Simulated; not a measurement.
Nb$_{2}$N

```xyz
3
Lattice="1.5514 -2.7186 0.0000 -3.1574 -0.0316 0.0000 0.0000 0.0000 -4.8567" Properties=species:S:1:pos:R:3 pbc="T T T"
Nb   -1.5878   -0.9272   -1.2259
Nb   -0.0182   -1.8229   -3.6308
N     0.0000    0.0000   -2.4283
```

Space group P-1; a cell that goes back to a database of computed crystals (as listed there, or changed since), not necessarily the ambient phase; computed pressure about −3 GPa in this cell.

Method: Kohn-Sham DFT of a periodic cell, PBE, built-in PAW.

What can the converged valence pseudo-density and electron localisation function tell about the bonding?

Answer. Nb–N (2.17 Å): ρ at the midpoint is about 0.61 e/Å³; the ELF peaks at about 0.80 in the valence shell of N, 0.6 Å from its nucleus, and drops to about 0.20 between the two atoms; no shared electron pair shows on this line.
Nb–Nb (3.01 Å): ρ is about 0.24 e/Å³ halfway; the ELF is about 0.20 at the midpoint; no shared electron pair shows on this line.
Nb–Nb (3.05 Å): the density is about 0.24 e/Å³ at the midpoint; the ELF is about 0.35 at the midpoint.
The ELF has a maximum of about 0.75 in the space between the atoms, 1.8 Å from four Nb atoms, on no atom or two-centre bond.

Metal or insulator at this level of theory?

Answer. It has no gap at the Fermi level in this calculation; for some compounds with open d or f shells that is a failure of the functional, or of the magnetic order tried, and not a property.

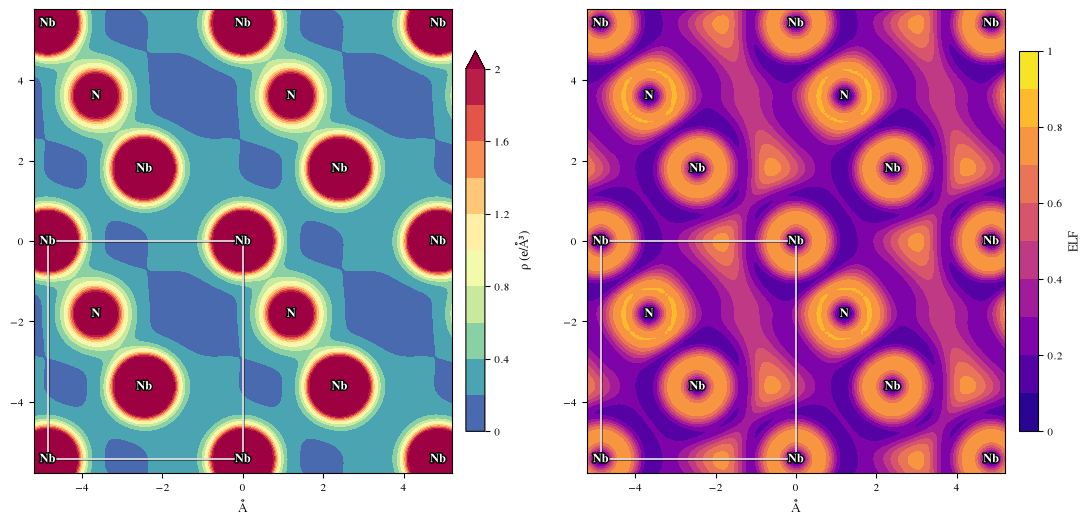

Computed valence pseudo-density and electron localisation function on the (110) plane of the conventional cell, in this order. 

The density is the valence pseudo-density of a PAW calculation; it isn't the true density close to the nuclei.

Time and hardware: the PBE single point behind this (3 atoms in its input) took 6.9 s (wall time) on 2 threads of Arm Neoverse V2, with a peak memory of 0.47 GiB. Command: `dft run input.yaml --threads 2 --pin off --max-ram 5632MiB --backend cpu --events-out ev --progress --plain --runs-dir out`. The host was shared with other jobs. The program was a development build.
